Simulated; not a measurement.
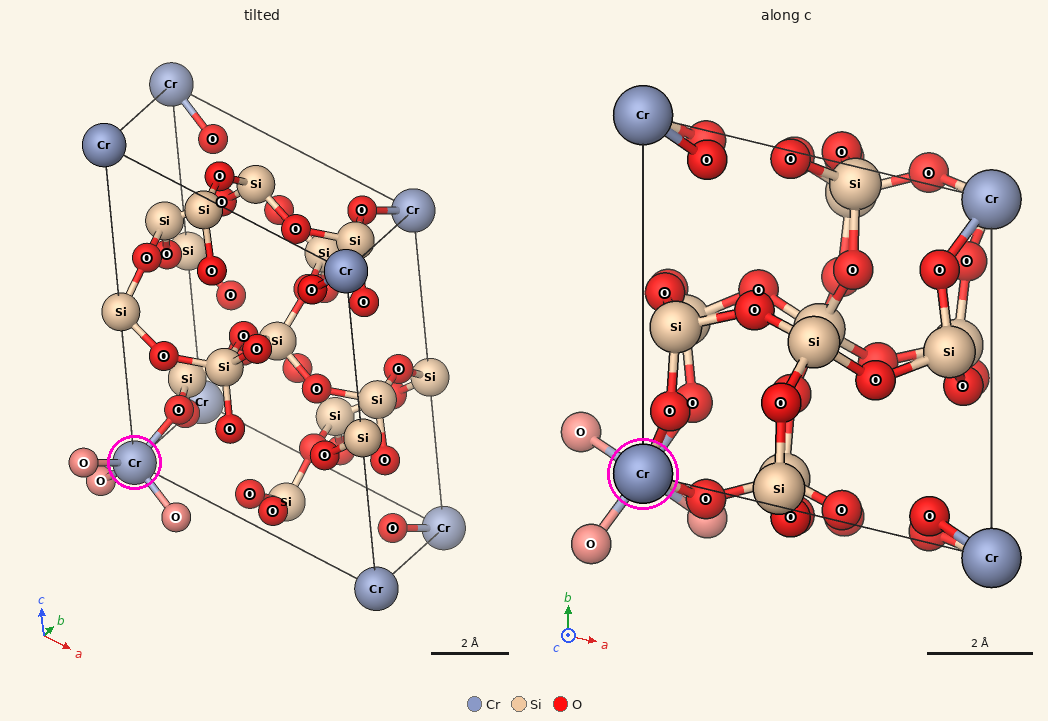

Crystal structure, ball-and-stick style, seen slightly off an axis and along the c axis. Atoms at the boundary of the cell (the run's own, in a reduced setting) (the box) are drawn once for each face, edge or corner they touch. The neighbours of the ringed atom that lie outside the box are added in fainter colours.

Lattice: a = 7.309 Å, b = 7.309 Å, c = 9.832 Å, α = 109.65°, β = 109.65°, γ = 95.47°.

Bonds shown: Cr–O up to 2.67 Å, O–Si up to 2.05 Å (cut-off distances).

The composition is CrSi11O24.

Question: To which atoms is each Si bonded?

Answer: Four O in a tetrahedral arrangement at about 1.6 Å.

Question: Give the element and the coordination of the marked atom.

Answer: It is the only chromium atom in the cell, bonded to four O in a distorted tetrahedral arrangement at about 1.8 Å.

Question: Describe the connectivity.

Answer: The bonds build a three-dimensional framework.

The structure was taken from a structure as deposited in the Crystallography Open Database, repeated into a supercell with a point defect put in. The atoms were relaxed in a fixed cell with DFT, PBE, plane-wave PAW, scalar-relativistic.

The run behind this (36 atoms in its input) needed 20 min of wall time on 4 threads of Arm Neoverse V2, with a peak memory of 3.1 GiB. The command was `dft run input.yaml --threads 4 --pin off --max-ram 10240MiB --backend cpu --events-out ev --progress --plain --runs-dir out`. The host was shared with other jobs. The program was a development build.
